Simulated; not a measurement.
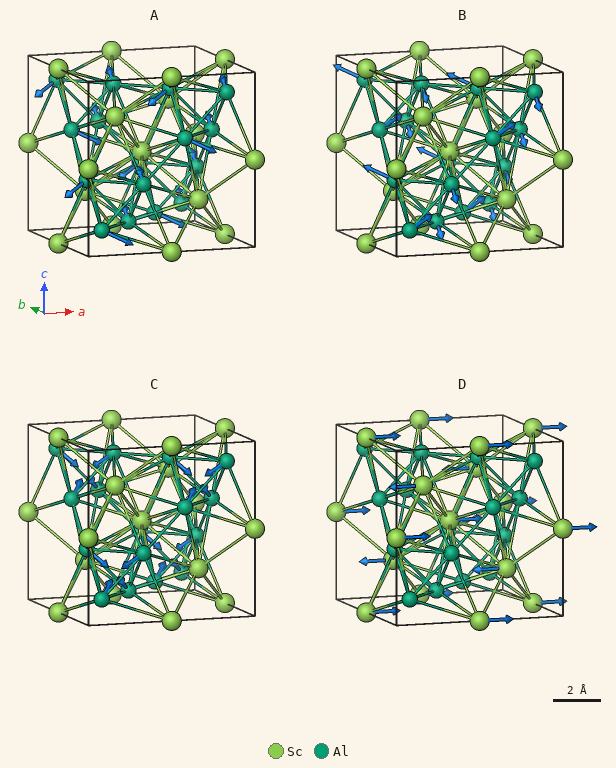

Four optical modes of a crystal of ScAl₂ at the zone centre, in no order (one member of each degenerate set). The blue arrows are the displacements of the atoms (eigenvector over the root of the mass), of arbitrary overall length and sign. Style: ball-and-stick. Shown: the conventional cell (4 times the calculation's cell), from a free direction. Lengths and directions refer to the drawn axes.

These are results of DFT PBE, scalar-relativistic, plane waves, PAW, not measurements. Settings: plane-wave cutoff 420 eV; k-point mesh 8 × 8 × 8; occupations fermi dirac; smearing width 0.15 eV; no spin polarisation.

The frequencies depend somewhat on the k-mesh and the smearing.

> Rank the modes by frequency, softest first.

A (158 cm⁻¹), D (190 cm⁻¹), B (342 cm⁻¹), C (458 cm⁻¹). A, T₂u: The Sc atoms stay at rest; atoms of one kind move against one another, with no net shift of their sublattice. D, T₂g: The Al atoms stay at rest; all motion is along a; atoms of one kind move against one another, with no net shift of their sublattice. B, T₁u: The Sc atoms hardly move. C, A₂u: The Sc atoms stay at rest; atoms of one kind move against one another, with no net shift of their sublattice. The crystal is metallic in this run.

The PBE phonon run behind this took 34 s (wall time) on 2 threads of Intel Xeon 6975P-C (Granite Rapids), with a peak memory of 1.7 GiB. Command: `dft run input.yaml --threads 2 --pin off --max-ram 7168MiB --backend cpu --events-out ev --progress --plain --runs-dir out`. The host was shared, so the time is rough. The program was a development build.
